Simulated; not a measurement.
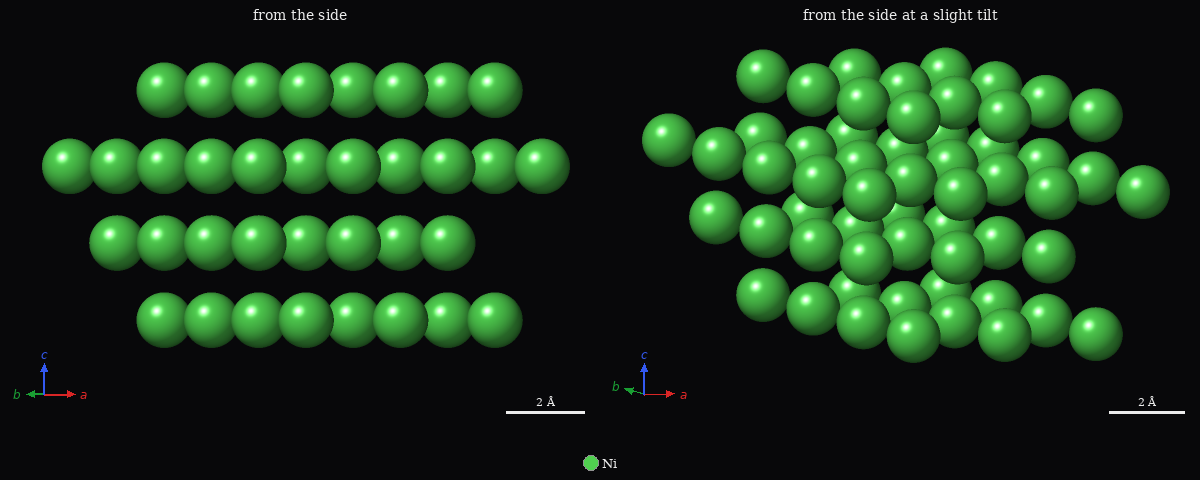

A spheres-only picture of a periodic slab, seen from the side and from the side at a slight tilt. The surface normal points up in side views; the vacuum is left out. 3×4 cells are drawn in the plane, with atoms at the edges repeated.

The cell holds 4 Ni. The slab was cut from bulk Ni (Fm-3m).

Question: How far does the slab extend along the normal?

Answer: About 6 Å from the lowest to the highest atom.

Question: Name the atomic layers in order from the top face down.

Answer: Four planes: Ni / Ni / Ni / Ni.

Question: What facet is shown?

Answer: (1 1 1).

Method used: DFT PBEsol, scalar-relativistic, plane waves, PAW. It ran with a 420 eV plane-wave basis, a 12×12×1 k-point grid, Gaussian smearing of 0.1 eV, collinear spins.

Question: Work functions?

Answer: 5.24 eV on both faces.

Origin of the cell: a structure as deposited in the Crystallography Open Database, from which, or from its relaxed cell, a slab was cut. The atoms were relaxed in a fixed cell with the program, DFT PBEsol, scalar-relativistic, plane waves, PAW, but for two held in place.

Timing: a run of the PBEsol relaxation behind this (4 atoms in its input) took 22 s of wall time on 2 threads of Intel Xeon 6975P-C (Granite Rapids), with a peak memory of 0.53 GiB. Command: `dft run input.yaml --threads 2 --pin off --max-ram 5120MiB --backend cpu --events-out ev --progress --plain --runs-dir out`. The host was shared, and the program was a development build.
